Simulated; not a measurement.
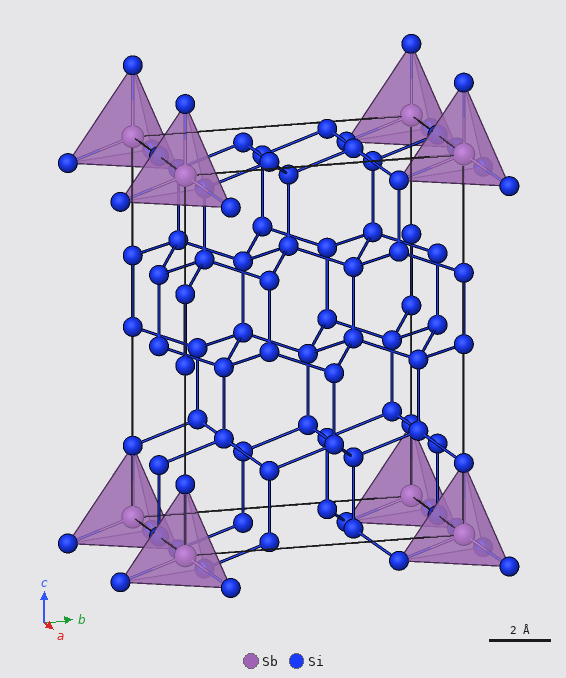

This polyhedral model is shown slightly off an axis. Lines trace the edges of the cell (the run's own, in a reduced setting). Some atoms of the next cells are drawn as well.

The composition is Si47Sb.

Question: Describe the environment of the Sb atoms.

Answer: Four Si in a tetrahedral arrangement at about 2.3 to 2.4 Å.

Question: Describe the connectivity.

Answer: The bonds build a three-dimensional framework.

Question: How do the coordination polyhedra connect to each other, and what are they?

Answer: The polyhedra are SbSi4 tetrahedra; they share no atoms with one another.

Starting structure: a structure as deposited in the Crystallography Open Database, repeated into a supercell with a point defect put in. Earlier steps of the study may have refined or changed the cell and positions. It was run through an electronic-structure code as a DFT input.

At this level of theory the cell isn't at rest (compressed, at 5 GPa and force components up to 3.1 eV/Å), so its distances can differ from those at equilibrium, the more so the softer the solid.

Cost: the run behind this (48 atoms in its input) took 97 s on one thread of Intel Xeon 6975P-C (Granite Rapids). Launch command: `dft run input.yaml --threads 1 --pin off --max-ram 3072MiB --backend cpu --events-out ev --progress --plain --runs-dir out`. The host was shared with other jobs. The program was a development build.
